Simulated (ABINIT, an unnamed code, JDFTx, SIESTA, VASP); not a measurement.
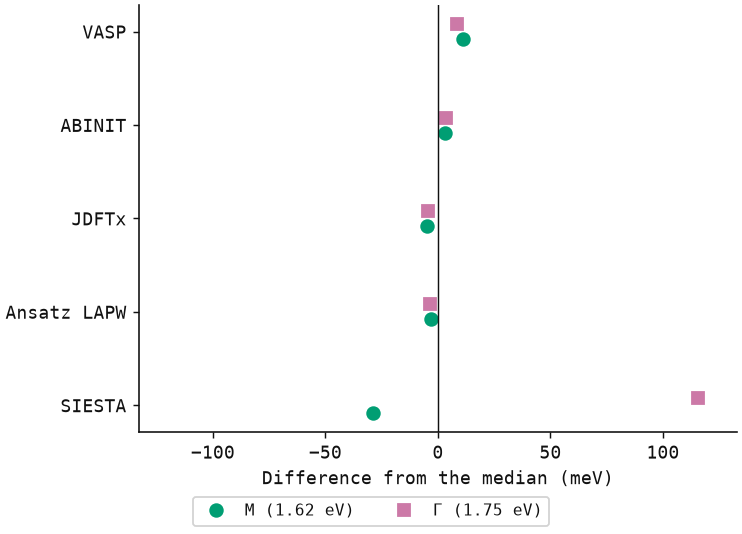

Lowest conduction level at each named k point, counted from the valence-band top at Γ, for MoS₂, space group P1 (No. 1), 6 atoms in the cell, atoms moved at random, drawn with an rms of 0.05 Å; a = 3.17 Å, b = 3.17 Å, c = 12.32 Å, α = 90.00°, β = 90.00°, γ = 120.00°. Five programs ran PBEsol (no spin polarisation, no spin-orbit coupling) on the same cell and 10×10×3 k mesh. The plot shows each result less the median of the plane-wave and all-electron runs, which the legend gives. In reduced coordinates of the cell that was run, M is (0.5, 0, 0). The smallest gap over all k points computed is less than these values: 0.86 eV in ABINIT, from the valence top at Γ to the conduction bottom at (0.2, 0.2, 0) in reduced coordinates.

**How well do the programs agree?**

The plane-wave and all-electron programs (ABINIT, VASP, unnamed-code LAPW and JDFTx) agree within 17 meV at these points. SIESTA departs by up to +115 meV (at Γ).

| program | kind | valence electrons | M (eV) | Γ (eV) |
| --- | --- | --- | --- | --- |
| SIESTA | local basis | 52 | 1.593 | 1.863 |
| unnamed-code LAPW | all-electron | – | 1.619 | 1.744 |
| JDFTx | plane waves | 52 | 1.617 | 1.743 |
| ABINIT | plane waves | 52 | 1.625 | 1.751 |
| VASP | plane waves | 52 | 1.633 | 1.756 |

Settings. PseudoDojo 0.4 standard (PBEsol files), Fermi-Dirac smearing of 0.05 eV (SIESTA 5.4.2). all-electron LAPW, Fermi-Dirac smearing of 0.05 eV (unnamed code). PseudoDojo-SR-PBEsol-0.4.1-standard with smoothed tails, 1088 eV cutoff, Fermi-Dirac smearing of 0.05 eV (JDFTx 1.7.0 (patched build)). JTH PAW PBE v2.0, 544 eV cutoff, Fermi-Dirac smearing of 0.05 eV (ABINIT). VASP PAW PBE potentials, release 64 (Mo_sv, S), 520 eV cutoff, Fermi-Dirac smearing of 0.05 eV (VASP 6.6.1).

Spin-orbit coupling is left out, which matters for Mo. LDA, GGA and most meta-GGA functionals understate gaps. ABINIT and VASP: the PAW data sets were made with another functional. SIESTA: the basis of atomic orbitals isn't converged, which shifts gaps and empty levels.

Run times:

|  | ABINIT | VASP | unnamed code | JDFTx | SIESTA |
| --- | --- | --- | --- | --- | --- |
| wall time | – | – | 153 s | – | – |
| run on | 1 thread | 2 cores (one MPI rank each) | 4 threads | 1 thread | 1 thread |
| processor | Arm Neoverse V1 | AMD EPYC 7R13 (Zen 3) | Arm Neoverse V2 | Intel Xeon 6975P-C (Granite Rapids) | Arm Neoverse V1 |
| launch command | `abinit run.abi > log 2>&1` | `mpirun -np 2 vasp_std > vasp.out` | `dft run input.yaml --threads 4 --pin off --max-ram 12288MiB --backend cpu --events-out ev --progress --plain --runs-dir out` | `jdftx -c 1 -i MoS2.in -o MoS2.out` | `siesta < MoS2.fdf > MoS2.out 2>&1` |

Each run was timed once on a host shared with other jobs, which can slow it. A run may also have computed things that aren't shown. The unnamed code was a development build. These times show the scale of the cost.
